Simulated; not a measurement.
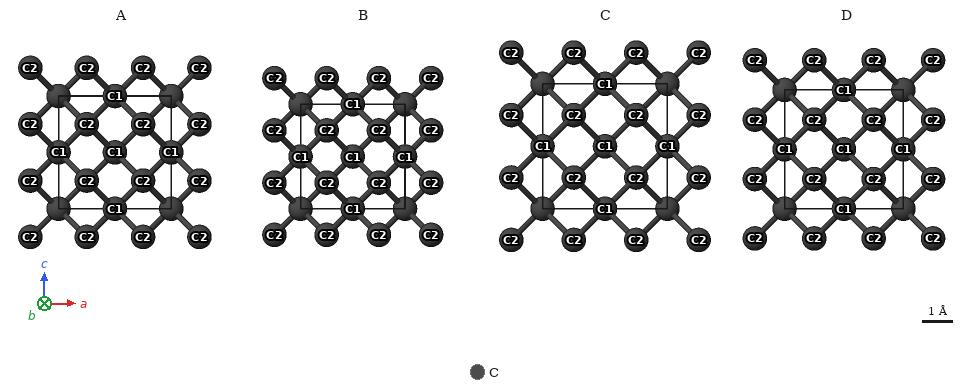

4 geometries from one relaxation of crystalline C (a generated structure, set up in Fd-3m) (coarse preliminary run), in shuffled order. The picture is a ball-and-stick view of the conventional cell (4 times the calculation's cell), seen along the b axis. Lengths and directions refer to the drawn axes.

Case: Ge → C on all its sites, cell and atoms relaxed.

Level of theory: DFT PBEsol, scalar-relativistic, plane waves, PAW. Settings: plane-wave cutoff 420 eV; k-point mesh 8 × 8 × 8; occupations gaussian; smearing width 0.1 eV; no spin polarisation; cell and atoms relaxed; force threshold 0.05 eV/Å; at most 60 steps.

Order the frames from highest to lowest energy.

Answer. C, D, A, B. They are steps 0, 1, 2, 8, at +1638 meV per atom, +934 meV per atom, +358 meV per atom relative to the last. After 6 accepted moves (8 points after the start) the energy has fallen by 1638 meV per atom. All forces vanish by symmetry, so only the cell relaxes. Pressure: −83.81 GPa at the start and 0.00 GPa at the end. At 2 points the geometry stayed and the basis and grid were re-selected for the new cell (energy shift of 3.6 meV per atom at most each time). No atom moves by more than 0.005 Å relative to the cell. The drawn cell changes as follows: a = b = c 4.249 → 3.554 Å (−16.4 %); the volume changes by −41.5 %. Near-neighbour distances that change, for instance: C1–C2 1.840 → 1.539 Å. The space group stays Fd-3m (No. 227).

Time and hardware: the PBEsol cell relaxation behind this (2 atoms in its input) took 6.8 s of wall time on one thread of Intel Xeon Platinum 8259CL (Skylake/Cascade Lake), with a peak memory of 0.33 GiB. Launch command: `dft run input.yaml --threads 1 --pin off --max-ram 2560MiB --backend cpu --events-out ev --progress --plain --runs-dir out`. The host was shared, and the program was a development build.
